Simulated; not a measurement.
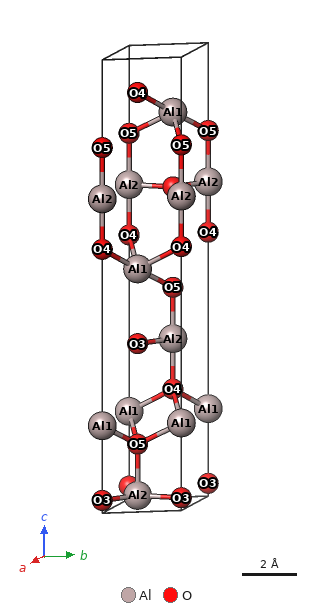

Reference structure: a crystal of Al₂O₃ (set up in R3m). A ball-and-stick model of the conventional cell (3 times the calculation's cell), seen slightly off an axis. Lengths and directions refer to the drawn axes.

All numbers below come from an electronic-structure code, DFT LDA, scalar-relativistic, plane waves, PAW. Settings: plane-wave cutoff 420 eV; k-point mesh 12 × 12 × 12; occupations gaussian; smearing width 0.02 eV; no spin polarisation.

The variant: The volume is changed by +10.0 %. The cell's shape and the atoms are relaxed at that volume.

**What does the calculation give for the changed structure?**

The volume changes by +10.0 %, with a = b 2.988 → 3.073 Å (+2.8 %), c 17.154 → 17.843 Å (+4.0 %). The largest move relative to the cell is that of O5, 0.016 Å along +c. Largest moves by element: O 0.016 Å, Al 0.012 Å. Some distances before and after: Al–O 1.949 → 2.004 to 2.046 Å, Al–O 1.908 → 1.972 Å, Al–O 1.973 → 2.035 Å, Al–O 1.725 → 1.775 Å. The space group stays R3m (No. 160). It costs 54.9 meV per atom. The pressure goes from 0.0 to −18.3 GPa.

The changed structure in the same view:

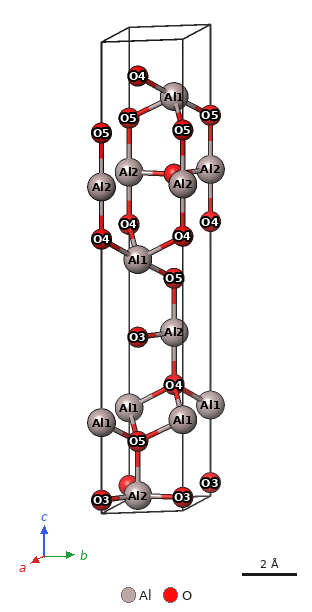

Wall-clock times with 5 atoms in the input: LDA fixed-volume relaxation, 1.7 min; LDA single point, 2.3 min. They ran on one thread of Intel Xeon Platinum 8259CL (Skylake/Cascade Lake). This isn't a like-for-like benchmark. The hosts were shared with other jobs. The program was a development build.
